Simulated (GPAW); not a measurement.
# HfRu (Pm-3m) in GPAW: convergence with k mesh

Aim: find how far k mesh must go before the results for HfRu settle, at revPBE+D3(op). This setting moves, with any that are tied to it; all else stays.

All numbers are computed with GPAW 26.7.0; they aren't measurements. Logs are shortened: lines on timing, memory, paths and dates and some standing lists are left out, and cuts for length are marked. The log counts tension as positive stress, the text compression.

## 1. The structure

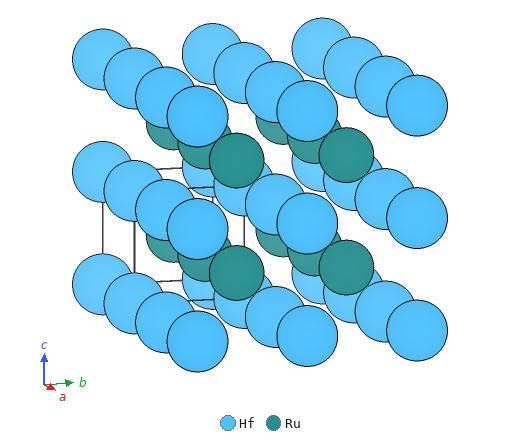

The structure, seen slightly off an axis (hafnium blue, ruthenium teal).

## 2. With k mesh 2 × 2 × 2

Input file run.py:

```python
import json
import numpy as np
import spglib
from ase.calculators.mixing import SumCalculator
from ase.constraints import FixSymmetry
from ase.filters import FrechetCellFilter
from ase.io import write
from ase.optimize import BFGS
from ase.spacegroup import crystal
from ase.stress import full_3x3_to_voigt_6_stress, voigt_6_to_full_3x3_strain, voigt_6_to_full_3x3_stress
from ase.units import GPa
from dftd3.ase import DFTD3
from gpaw import GPAW, PW

# Hf 1a
# Ru 1b
atoms = crystal(['Hf', 'Ru'],
                basis=[[0.0, 0.0, 0.0],
                       [0.5, 0.5, 0.5]],
                spacegroup=221, setting=1,  # Pm-3m
                cellpar=[3.233, 3.233, 3.233, 90.0, 90.0, 90.0],
                primitive_cell=True)

calc = GPAW(mode=PW(450),
            xc='revPBE',
            kpts={'size': (2, 2, 2), 'gamma': True},
            occupations={'name': 'fermi-dirac', 'width': 0.05},
            setups={'Ru': '8'},
            nbands=-13,
            convergence={'density': 1e-06, 'eigenstates': 1e-09},
            maxiter=150,
            symmetry={'tolerance': 0.001},
            txt='gpaw.txt')
atoms.calc = SumCalculator([calc, DFTD3(method='revpbe', damping='d3op')])
atoms.set_constraint(FixSymmetry(atoms))
BFGS(FrechetCellFilter(atoms), trajectory='relax.traj', logfile='-').run(fmax=0.005, steps=40)
atoms.set_constraint()
energy = atoms.get_potential_energy()
forces = atoms.get_forces()
stress = atoms.get_stress()
calc.write('gs.gpw')
write('result.traj', atoms)
print('Cell:', atoms.cell.cellpar().round(4))
print(atoms.get_scaled_positions().round(5))

gpts = tuple(int(n) for n in calc.get_number_of_grid_points())
cell = atoms.cell[:].T
dataset = spglib.get_symmetry((atoms.cell[:], atoms.get_scaled_positions(), atoms.numbers), symprec=1e-4)
rotations = [cell @ w @ np.linalg.inv(cell) for w in dataset['rotations']]
strains, clamped, relaxed = [], [], []
for v in [0, 3]:
    for e in (-0.005, 0.005):
        voigt = np.zeros(6)
        voigt[v] = e
        F = voigt_6_to_full_3x3_strain(voigt)
        a = atoms.copy()
        a.set_cell(atoms.cell[:] @ F, scale_atoms=True)
        c = GPAW(mode=PW(450),
                 xc='revPBE',
                 kpts={'size': (2, 2, 2), 'gamma': True},
                 occupations={'name': 'fermi-dirac', 'width': 0.05},
                 setups={'Ru': '8'},
                 nbands=-13,
                 convergence={'density': 1e-06, 'eigenstates': 1e-09},
                 maxiter=150,
                 symmetry={'tolerance': 0.001},
                 gpts=gpts,
                 txt=f'strain-{v}{e:+.3f}.txt')
        a.calc = SumCalculator([c, DFTD3(method='revpbe', damping='d3op')])
        s0 = s1 = a.get_stress() - stress
        BFGS(a, logfile=None).run(fmax=0.003, steps=25)
        s1 = a.get_stress() - stress
        print(v, e, 'clamped', (s0 / GPa).round(3), 'relaxed', (s1 / GPa).round(3), flush=True)
        for R in rotations:  # images under the point group
            eps = R @ (F - np.eye(3)) @ R.T
            strains.append(full_3x3_to_voigt_6_stress(eps) * [1, 1, 1, 2, 2, 2])
            for s, rows in ((s0, clamped), (s1, relaxed)):
                rows.append(full_3x3_to_voigt_6_stress(R @ voigt_6_to_full_3x3_stress(s) @ R.T))

C0, C = (np.linalg.lstsq(np.array(strains), np.array(s), rcond=None)[0].T / GPa for s in (clamped, relaxed))
print('Clamped-ion Cij (GPa):')
print(C0.round(1))
print('Relaxed-ion Cij (GPa):')
print(C.round(1))
json.dump({'clamped': C0.tolist(), 'relaxed': C.tolist()}, open('elastic.json', 'w'))
```

Potentials or basis: the program's PAW data sets (release 1.2.1) made for this functional, other valence, pw.

Launch:

```sh
$ OMP_NUM_THREADS=1 python run.py
```

gpaw.txt:

```text
__  _  _
 | _ |_)|_||  |
 |__||  | ||/\| - 26.7.0

Input parameters:
  mode=PW(ecut=450.00000000000006),
  convergence={'density': 1e-06, 'eigenstates': 1e-09},
  kpts=MonkhorstPack(size=(2, 2, 2), gamma=True),
  maxiter=150,
  nbands=-13,
  occupations=Occupations(name='fermi-dirac', width=0.05),
  setups={'Ru': '8'},
  symmetry=Symmetry(tolerance=0.001),
  xc=XC(name='revPBE')

Diagonalizing LCAO Hamiltonian
Converting LCAO to pw mode
   .-------.
  /|       |
 * |       |
 | |  Ru   |
 | .-------.
 |/       /
 Hf------*

Atoms  # Å, Bohr magnetons
|   | symbol |        x |        y |        z |    initial magnetic moments |
|---|--------|----------|----------|----------|-----------------------------|
| 0 |     Hf | 0.000000 | 0.000000 | 0.000000 | ( 0.0000,  0.0000,  0.0000) |
| 1 |     Ru | 1.616500 | 1.616500 | 1.616500 | ( 0.0000,  0.0000,  0.0000) |

Unit cell  # Å
| periodic |        x |        y |        z |  lengths |    angles |
|----------|----------|----------|----------|----------|-----------|
|      yes | 3.233000 | 0.000000 | 0.000000 | 3.233000 | 90.000000 |
|      yes | 0.000000 | 3.233000 | 0.000000 | 3.233000 | 90.000000 |
|      yes | 0.000000 | 0.000000 | 3.233000 | 3.233000 | 90.000000 |

Number of symmetries: 48
Symmetry operations  # r_c * U_cc + t_c -> r_c
|    | kind |            matrix            |
|----|------|------------------------------|
|  0 |  E   |  1, 0, 0,  0, 1, 0,  0, 0, 1 |
|  1 |  σ   |  1, 0, 0,  0, 1, 0,  0, 0,-1 |
|  2 |  σ   |  1, 0, 0,  0, 0, 1,  0, 1, 0 |
|  3 |  C4  |  1, 0, 0,  0, 0, 1,  0,-1, 0 |
|  4 |  C4  |  1, 0, 0,  0, 0,-1,  0, 1, 0 |
|  5 |  σ   |  1, 0, 0,  0, 0,-1,  0,-1, 0 |
|  6 |  σ   |  1, 0, 0,  0,-1, 0,  0, 0, 1 |
|  7 |  C2  |  1, 0, 0,  0,-1, 0,  0, 0,-1 |
|  8 |  σ   |  0, 1, 0,  1, 0, 0,  0, 0, 1 |
[... 228 lines left out ...]
Stress tensor  # eV/Ang^3
|         x |         y |         z |
|-----------|-----------|-----------|
| -0.031293 |  0.000000 |  0.000000 |
|  0.000000 | -0.031293 |  0.000000 |
|  0.000000 |  0.000000 | -0.031293 |

Forces  # eV/Ang
|        x |        y |        z |
|----------|----------|----------|
| -0.00000 | -0.00000 | -0.00000 |  # Hf   0
| -0.00000 | -0.00000 | -0.00000 |  # Ru   1

Interpolating wave functions to new cell
   .-------.
  /|       |
 * |       |
 | |  Ru   |
 | .-------.
 |/       /
 Hf------*

Atoms  # Å, Bohr magnetons
|   | symbol |        x |        y |        z |    initial magnetic moments |
|---|--------|----------|----------|----------|-----------------------------|
| 0 |     Hf | 0.000000 | 0.000000 | 0.000000 | ( 0.0000,  0.0000,  0.0000) |
| 1 |     Ru | 1.613543 | 1.613543 | 1.613543 | ( 0.0000,  0.0000,  0.0000) |

Unit cell  # Å
[... 245 lines left out ...]
|  0.000000 | -0.037886 |  0.000000 |
|  0.000000 |  0.000000 | -0.037886 |

Forces  # eV/Ang
|       x |       y |       z |
|---------|---------|---------|
| 0.00000 | 0.00000 | 0.00000 |  # Hf   0
| 0.00000 | 0.00000 | 0.00000 |  # Ru   1

Interpolating wave functions to new cell

            Ru

       Hf

Atoms  # Å, Bohr magnetons
|   | symbol |        x |        y |        z |    initial magnetic moments |
|---|--------|----------|----------|----------|-----------------------------|
| 0 |     Hf | 0.000000 | 0.000000 | 0.000000 | ( 0.0000,  0.0000,  0.0000) |
| 1 |     Ru | 1.609185 | 1.609185 | 1.609185 | ( 0.0000,  0.0000,  0.0000) |

Unit cell  # Å
| periodic |        x |         y |         z |  lengths |    angles |
|----------|----------|-----------|-----------|----------|-----------|
|      yes | 3.218370 | -0.000000 | -0.000000 | 3.218370 | 90.000000 |
|      yes | 0.000000 |  3.218370 | -0.000000 | 3.218370 | 90.000000 |
|      yes | 0.000000 | -0.000000 |  3.218370 | 3.218370 | 90.000000 |

Number of symmetries: 48
Symmetry operations  # r_c * U_cc + t_c -> r_c
|    | kind |            matrix            |
|----|------|------------------------------|
|  0 |  E   |  1, 0, 0,  0, 1, 0,  0, 0, 1 |
|  1 |  σ   |  1, 0, 0,  0, 1, 0,  0, 0,-1 |
|  2 |  σ   |  1, 0, 0,  0, 0, 1,  0, 1, 0 |
|  3 |  C4  |  1, 0, 0,  0, 0, 1,  0,-1, 0 |
|  4 |  C4  |  1, 0, 0,  0, 0,-1,  0, 1, 0 |
|  5 |  σ   |  1, 0, 0,  0, 0,-1,  0,-1, 0 |
|  6 |  σ   |  1, 0, 0,  0,-1, 0,  0, 0, 1 |
|  7 |  C2  |  1, 0, 0,  0,-1, 0,  0, 0,-1 |
|  8 |  σ   |  0, 1, 0,  1, 0, 0,  0, 0, 1 |
[... 164 lines left out ...]
SCF iterations
|iter     | |      energy | eigst |  dens |
|---------|-|-------------|-------|-------|
|iter:   1| |  -15.662726 | -2.25 |       |
|iter:   2| |  -15.662250 | -5.12 | -2.31 |
|iter:   3| |  -15.660494c| -3.95 | -2.36 |
|iter:   4| |  -15.660548c| -5.05 | -3.04 |
|iter:   5| |  -15.660592c| -5.87 | -3.54 |
|iter:   6| |  -15.660590c| -7.09 | -3.93 |
|iter:   7| |  -15.660590c| -9.02c| -4.88 |
|iter:   8| |  -15.660590c| -9.10c| -5.19 |
|iter:   9| |  -15.660590c| -9.79c| -6.29c|

Converged in 9 steps
Energy contributions relative to reference atoms: (reference = -533146.093466)

Energy contributions:
  Kinetic:          10.078161
  Coulomb:          -9.695026
  Zero:             -0.249880
  External:          0.000000
  Xc:              -15.774928
  Entropy:          -0.037833
  Spinorbit:         0.000000
  ----------------------------
  Free energy:     -15.679507
  Extrapolated:    -15.660590
[... 31 lines left out ...]
Stress tensor  # eV/Ang^3
|         x |         y |         z |
|-----------|-----------|-----------|
| -0.048215 |  0.000000 |  0.000000 |
|  0.000000 | -0.048215 |  0.000000 |
|  0.000000 |  0.000000 | -0.048215 |

Forces  # eV/Ang
|       x |        y |       z |
|---------|----------|---------|
| 0.00000 | -0.00000 | 0.00000 |  # Hf   0
| 0.00000 |  0.00000 | 0.00000 |  # Ru   1

Interpolating wave functions to new cell

            Ru

       Hf

Atoms  # Å, Bohr magnetons
|   | symbol |        x |        y |        z |    initial magnetic moments |
|---|--------|----------|----------|----------|-----------------------------|
| 0 |     Hf | 0.000000 | 0.000000 | 0.000000 | ( 0.0000,  0.0000,  0.0000) |
| 1 |     Ru | 1.609393 | 1.609393 | 1.609393 | ( 0.0000,  0.0000,  0.0000) |

Unit cell  # Å
| periodic |         x |         y |         z |  lengths |    angles |
|----------|-----------|-----------|-----------|----------|-----------|
|      yes |  3.218786 |  0.000000 | -0.000000 | 3.218786 | 90.000000 |
|      yes | -0.000000 |  3.218786 | -0.000000 | 3.218786 | 90.000000 |
|      yes |  0.000000 | -0.000000 |  3.218786 | 3.218786 | 90.000000 |

Number of symmetries: 48
Symmetry operations  # r_c * U_cc + t_c -> r_c
|    | kind |            matrix            |
|----|------|------------------------------|
|  0 |  E   |  1, 0, 0,  0, 1, 0,  0, 0, 1 |
|  1 |  σ   |  1, 0, 0,  0, 1, 0,  0, 0,-1 |
|  2 |  σ   |  1, 0, 0,  0, 0, 1,  0, 1, 0 |
|  3 |  C4  |  1, 0, 0,  0, 0, 1,  0,-1, 0 |
|  4 |  C4  |  1, 0, 0,  0, 0,-1,  0, 1, 0 |
|  5 |  σ   |  1, 0, 0,  0, 0,-1,  0,-1, 0 |
|  6 |  σ   |  1, 0, 0,  0,-1, 0,  0, 0, 1 |
|  7 |  C2  |  1, 0, 0,  0,-1, 0,  0, 0,-1 |
|  8 |  σ   |  0, 1, 0,  1, 0, 0,  0, 0, 1 |
[... 220 lines left out ...]
Stress tensor  # eV/Ang^3
|         x |         y |         z |
|-----------|-----------|-----------|
| -0.047716 |  0.000000 |  0.000000 |
|  0.000000 | -0.047716 | -0.000000 |
|  0.000000 | -0.000000 | -0.047716 |

Forces  # eV/Ang
|        x |        y |        z |
|----------|----------|----------|
| -0.00000 | -0.00000 | -0.00000 |  # Hf   0
|  0.00000 |  0.00000 |  0.00000 |  # Ru   1

# Writing to gs.gpw (mode='')
```

Run time: 25 s. Hardware: 1 thread of Arm Neoverse V1, shared host; peak memory 0.19 GiB.

Results:

| Item | Value |
| --- | --- |
| Free energy | -17.1775 eV |
| Relaxed volume | 16.67 Å³/atom |
| Relaxed cell | a = 3.219 Å, b = 3.219 Å, c = 3.219 Å, α = 90.00°, β = 90.00°, γ = 90.00° |
| Space group after relaxing | Pm-3m (No. 221) |
| Pressure after relaxing | 0.0 GPa |
| Band gap on the k mesh | none (metal or under the smearing width) |
| Elastic constants C11, C12, C44 | 157, 209, 94 GPa |
| Voigt bulk modulus | 192 GPa |
| Dispersion energy per atom | -0.749 eV |

[end of part 1 of 2]
